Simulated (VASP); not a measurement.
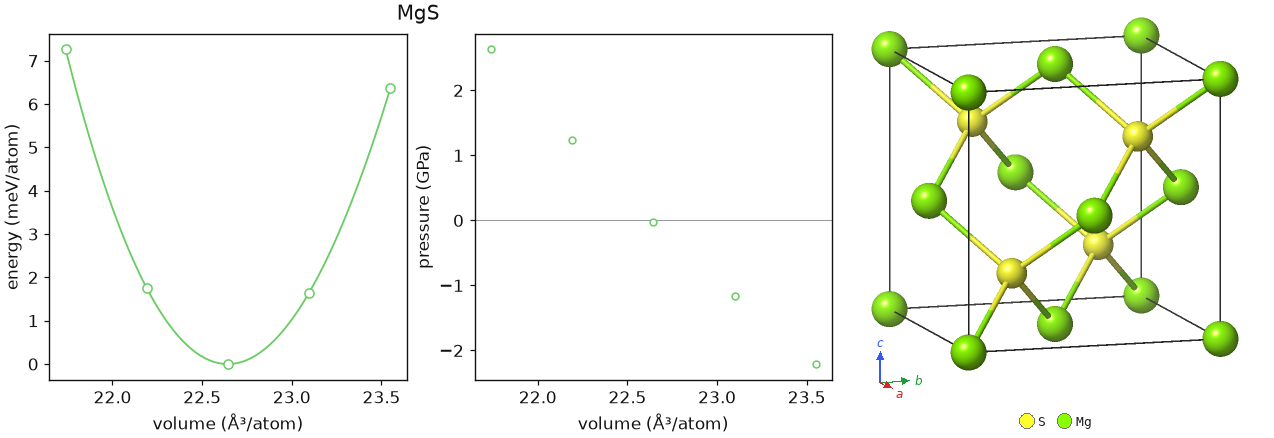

Plotted: energy and pressure against volume for MgS, space group F-43m (No. 216). The conventional cell is drawn beside the plot.

The given structure:
```xyz
2
Lattice="0.0000 2.8291 2.8291 2.8291 0.0000 2.8291 2.8291 2.8291 0.0000" Properties=species:S:1:pos:R:3 pbc="T T T"
S     1.4146    1.4146    1.4146
Mg    0.0000    0.0000    0.0000
```

Calculation (VASP 6.6.1): plane-wave DFT, no spin polarisation; energies at scaled volumes of the given cell, shape and fractions fixed, counted from the fit's minimum, third-order Birch-Murnaghan fit. Level: HSE06.

- k mesh: 6×6×6
- occupations: Gaussian
- smearing width: 0.02 eV
- potentials: VASP PAW PBE potentials, recommended
- wave cutoff: 520 eV

How stiff is the solid, and where is its volume at rest?

A third-order Birch–Murnaghan fit gives V0 = 22.64 Å³/atom, B0 = 60.1 GPa and B′ = 4.2.

How does the pressure vary with volume?

It falls from 2.63 GPa at volume 21.74 Å³/atom to −2.21 GPa at 23.55 Å³/atom, and changes sign near 22.63 Å³/atom.

The computed values:

```
volume (Å³/atom)  energy (meV/atom)  pressure (GPa)
           21.74               7.26            2.63
           22.19               1.75            1.23
           22.64               0.00           -0.03
           23.10               1.65           -1.17
           23.55               6.37           -2.21
```

Time and hardware: 6 timed runs behind this (HSE06 equation of state; inputs of 2 atoms) needed 2.2 to 12 min of wall time each (median 2.4 min), on 4 MPI ranks of Intel Xeon Platinum 8375C (Ice Lake). Launch command: `mpirun -np 4 vasp_std > vasp.out`. The hosts were shared with other jobs, which can slow a run.
